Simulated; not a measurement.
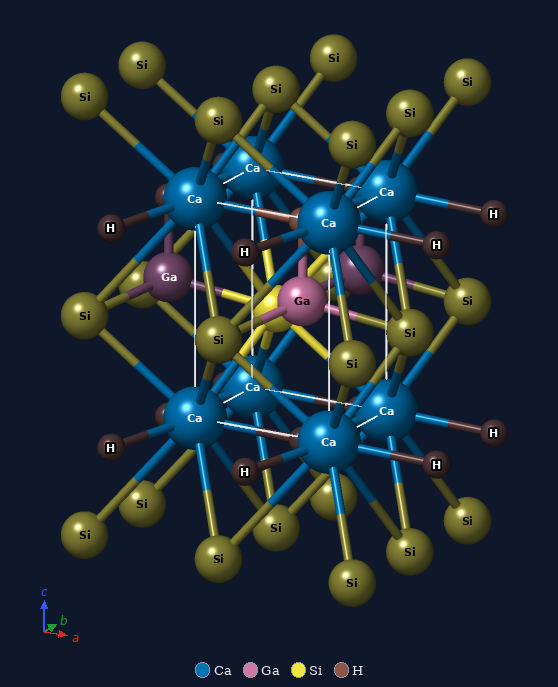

This ball-and-stick model is shown slightly off an axis. Atoms at the boundary of the unit cell (the box) are drawn once for each face, edge or corner they touch. Periodic images bonded to atoms of the box are shown as well, in fainter colours.

CaGaSiH, a = 4.070 Å, b = 3.963 Å, c = 4.751 Å, α = 90.00°, β = 90.00°, γ = 117.40°. The cell started as a structure based on an entry of the Crystallography Open Database. The cell was then strained or its atoms displaced on purpose. It went into a calculation with the program.

This one geometry was computed with an electronic-structure code (DFT, plane waves, PAW) at three levels of theory: HSE06, PBE and r2SCAN. It was relaxed with r2SCAN and then strained.

### How does the band gap change with the level of theory?

PBE: a gap of 0.05 eV, indirect; r2SCAN: a gap of 0.26 eV, indirect; HSE06: a gap of 0.52 eV, indirect.

### Collect the results in a table.

| level | cutoff (eV) | k-mesh of the run's cell | gap (eV) | pressure (GPa) |
| --- | --- | --- | --- | --- |
| HSE06 | 420 | 6×6×4 | 0.52 | 0.8 |
| PBE | 420 | 12×12×6 | 0.05 | 1.4 |
| r2SCAN | 500 | 12×12×6 | 0.26 | 0.2 |

Gaps are taken on the k-mesh, the band path or extra points of each run.

Wall-clock times with 4 atoms in the input: PBE single point, 35 s; r2SCAN single point, 76 s; HSE06 single point, 3.6 min. They ran on 4 threads of Arm Neoverse N1. Each time covers all that its run computed. The hosts were shared with other jobs. The program was a development build.
